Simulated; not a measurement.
System: Zn2SeS, space group R3m, 4 atoms in the primitive cell, relaxed with r2SCAN; a = 3.908 Å, c = 19.162 Å (hexagonal axes). Starting point: HSE06, built-in PAW set, no spin polarisation, no spin-orbit coupling, 4×4×4 k mesh, 420 eV cutoff, fixed occupations. Many-body step: G0W0 with empty bands 317, screening cutoff 140 eV and frequency treatment contour deformation.

In HSE06 the smallest gap over these k points is 2.63 eV, with direct gaps of 2.63 eV at Γ, 4.12 eV at Z and 4.85 eV at F.

**What does G0W0 give?**

Over the k points that were corrected, the smallest gap goes from 2.63 eV in HSE06 (direct at Γ) to 3.15 eV in G0W0 (direct at Γ), a change of +0.52 eV (+20 %). Counted from the valence top, the lowest empty level moves by +0.52 eV at Γ, +0.56 eV at Z and +0.48 eV at F; over the 6 points that were corrected the shifts run from +0.48 to +0.56 eV: a spread of 0.08 eV on a mean of 0.53 eV, so one scissor shift describes this level only roughly. Only two empty levels a point were corrected, so a higher one could drop under them. Down to 2.1 eV under the top, the filled levels keep their depth under the top to within 0.04 eV.

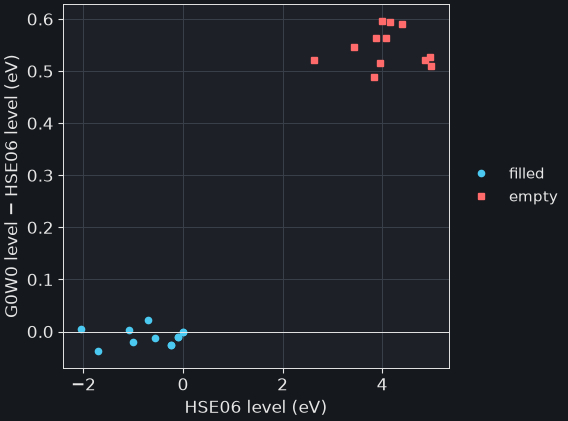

Change of each level from HSE06 to G0W0 against its HSE06 energy, both sets counted from their own valence top.

| k point | HSE06 direct gap (eV) | G0W0 direct gap (eV) |
| --- | --- | --- |
| Γ | 2.63 | 3.15 |
| Z | 4.12 | 4.71 |
| F | 4.85 | 5.36 |

The k mesh is coarse (spacing up to 0.47 Å⁻¹), so the values aren't converged, least of all with exact exchange. The filled d shell of Zn makes GW gaps converge slowly, so they lie under their value at the basis limit. Spin-orbit coupling is left out, which matters for Se. The PAW data sets were made with another functional. The cell comes from a database of computed structures, and whether it is the stable form of this composition wasn't checked. Bands, cutoffs and mesh are finite, so these values aren't at the basis limit.

The run behind this (4 atoms in its input) needed 4.4 min on 2 threads of Intel Xeon 6975P-C (Granite Rapids), with a peak memory of 1.7 GiB. The command was `dft run input.yaml --threads 2 --pin off --max-ram 3686MiB --backend cpu --events-out ev --progress --plain --runs-dir out`. The host was shared with other jobs. The program was a development build.
